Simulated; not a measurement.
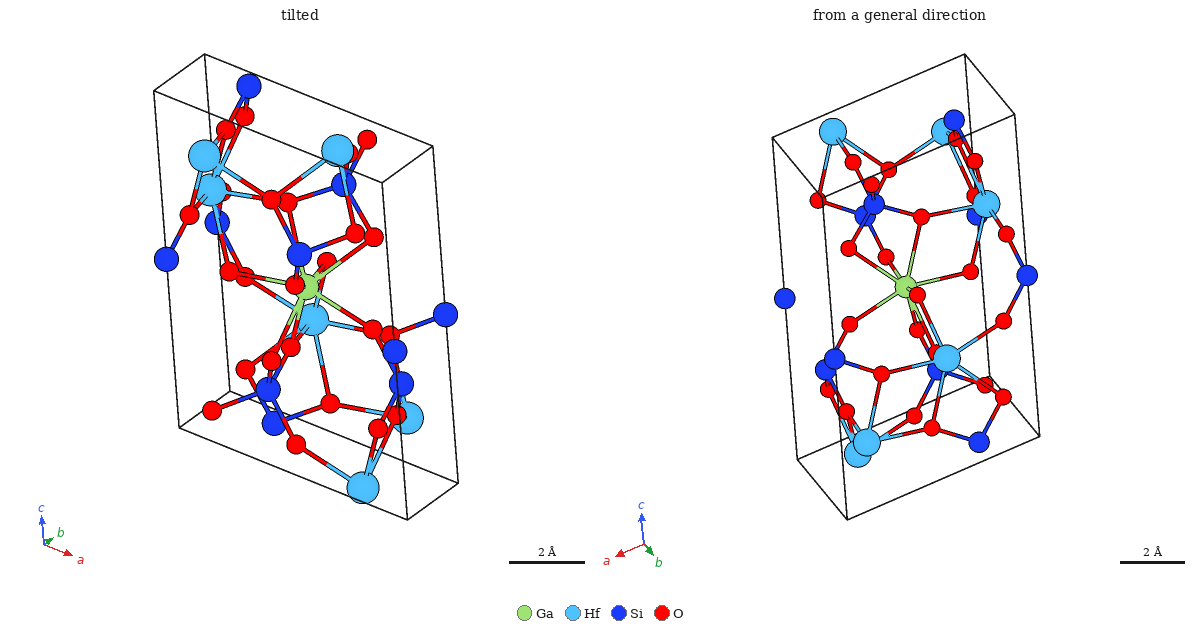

Crystal structure, ball-and-stick style, seen slightly off an axis and from a general direction. The supercell is outlined; an atom on or near a face, edge or corner is repeated at each equivalent position. The host is HfSiO₄, in a cell of 36 sites, and the cell carries a charge of -1.

### What imperfection does the supercell contain?

Gallium on a hafnium site (a substitutional impurity). It is bonded to eight O at about 2.1 to 2.3 Å. Some metal-metal contacts may not be counted.

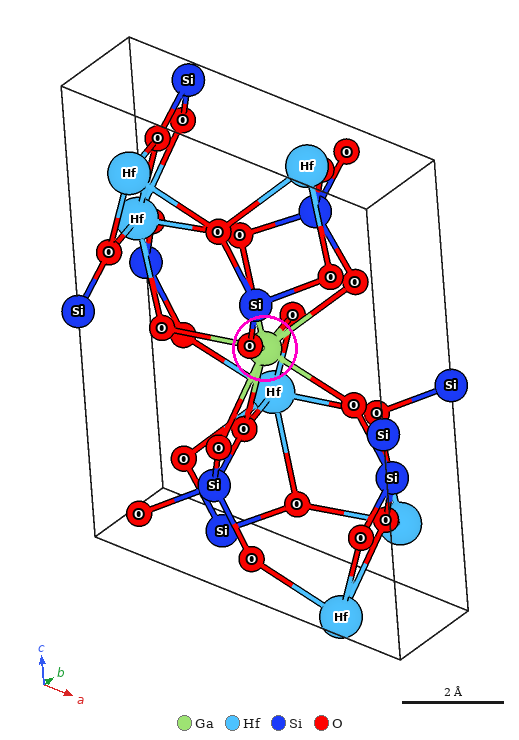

The same cell with a ring at the defect's site.

The atoms were relaxed in the host's cell with the program, DFT PBE, scalar-relativistic, plane waves, PAW.

Run time: the PBE relaxation behind this (36 atoms in its input) needed 11 s of wall time on 8 threads of Arm Neoverse V2, with a peak memory of 1.6 GiB. The machine was shared, so the time is rough. The program was a development build.
